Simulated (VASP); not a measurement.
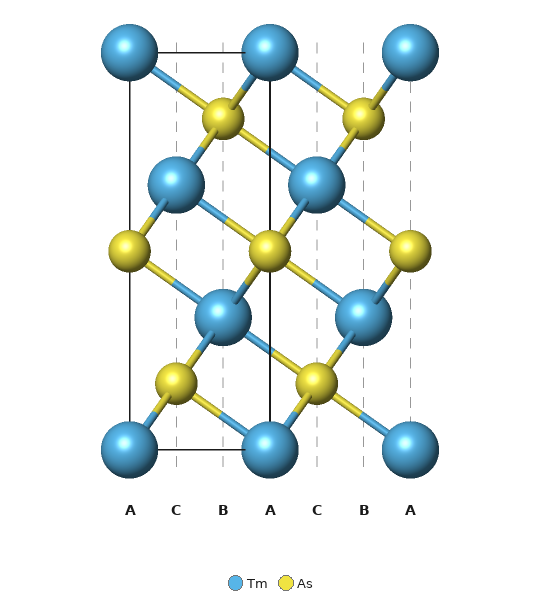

Projection along an edge of the hexagonal mesh, stacking direction [111] upwards. The dashed lines mark the three columns A (0, 0), B (1/3, 2/3) and C (2/3, 1/3). The box is the hexagonal cell of the face-centred cubic lattice. The sequence starts with the first layer at or above the cell's origin.

TmAs: an entry of the Crystallography Open Database, as set up for an electronic-structure calculation.

Give the sequence of layers in one repeat, with element and column.

Answer. Tm(A) – As(C) – Tm(B) – As(A) – Tm(C) – As(B) (six layers in 9.89 Å).

How are the As layers alone stacked?

Answer. As layers alone: CAB, the cubic close-packed type.

Which positions between or in the As layers do the other atoms fill?

Answer. Tm: three octahedral sites (per hexagonal cell).

Timing: the PBE single point behind this (2 atoms in its input) took 3.7 min of wall time on one MPI rank of Intel Xeon Platinum 8488C (Sapphire Rapids). Command: `mpirun -np 1 vasp_std > vasp.out`. The host was shared, so the time is rough.
